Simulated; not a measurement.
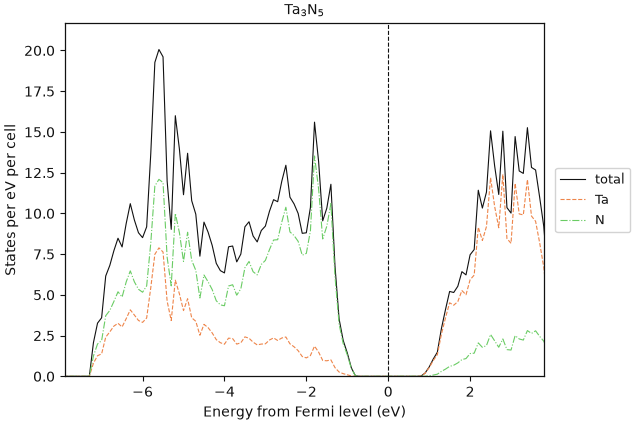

Density of states. Energies are counted from the Fermi level. The partial curves are projected on Löwdin-orthogonalised atomic shells.

The material is Ta3N5, space group Cmcm, 16 atoms in the cell.

DFT r2SCAN, scalar-relativistic, plane waves, PAW, no spin polarisation, 8×8×4 k mesh, Gaussian smearing of 0.02 eV.

> Metal or insulator, going by the density of states?

There is a gap; over the k points computed it is 1.60 eV.

> Where is the tallest peak in the window, and which states make it?

The tallest peak in the window is at −5.6 eV; by projected weight it is N (60 %) and Ta (40 %).

> What is the character of the states on either side of the gap?

By projected weight, the top eV of the valence band is N almost alone; the bottom eV of the conduction band is Ta (85 %) and N (15 %).

> How wide is the upper valence band?

The upper group of valence states starts about 6.4 eV under the valence-band top (which lies at −0.8 eV on this axis), with a gap beneath it; it holds about 60 electrons a cell.

Spin-orbit coupling is left out, which matters for Ta.

Cost: the r2SCAN single point behind this (16 atoms in its input) took 2.9 min of wall time on 4 threads of Intel Xeon at 2.7 GHz, with a peak memory of 3.2 GiB. Launch command: `dft run input.yaml --threads 4 --pin off --max-ram 10240MiB --backend cpu --events-out ev --progress --plain --runs-dir out`. The host was shared, so the time is rough. The program was a development build.
